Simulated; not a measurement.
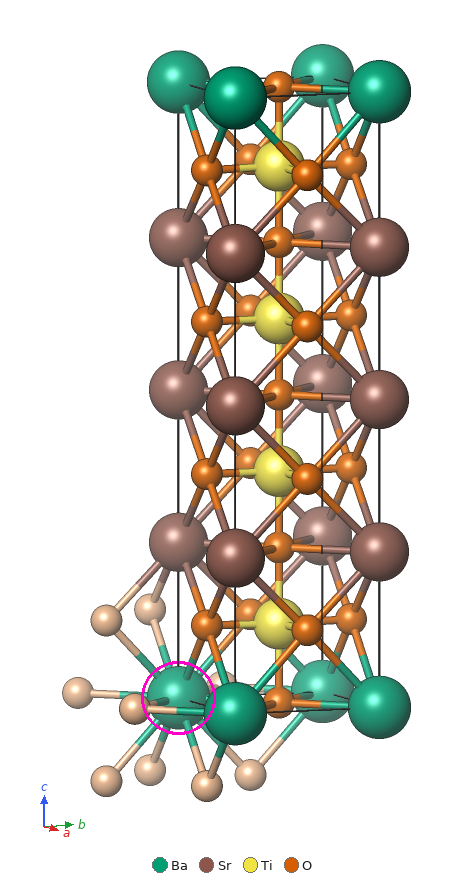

View slightly off an axis, drawn as a ball-and-stick model. One conventional unit cell is outlined, and atoms on its boundary appear in each equivalent place. The neighbours of the ringed atom that lie outside the box are added in fainter colours.

The composition is BaSr3Ti4O12.

Q: How many neighbours does Ti have, and of what kind?

A: Each Ti has six O in an octahedral arrangement.

Q: What element is marked by the ring, and how is it coordinated?

A: It is the only barium atom in the cell, bonded to twelve O in a cuboctahedral arrangement.

Q: Describe the connectivity.

A: The bonds build a three-dimensional framework.

The model was built from a structure listed in the Materials Project. It was relaxed at fixed volume with DFT r2SCAN, scalar-relativistic, plane waves, PAW.

At this level of theory the run's own cell isn't at rest (compressed, at 22 GPa), so its distances can differ from those at equilibrium, the more so the softer the solid.

The r2SCAN fixed-volume relaxation behind this (20 atoms in its input) needed 3.4 min (wall time) on 4 threads of Intel Xeon at 2.5 GHz (Skylake/Cascade Lake), with a peak memory of 1.7 GiB. The host was shared, and the program was a development build.
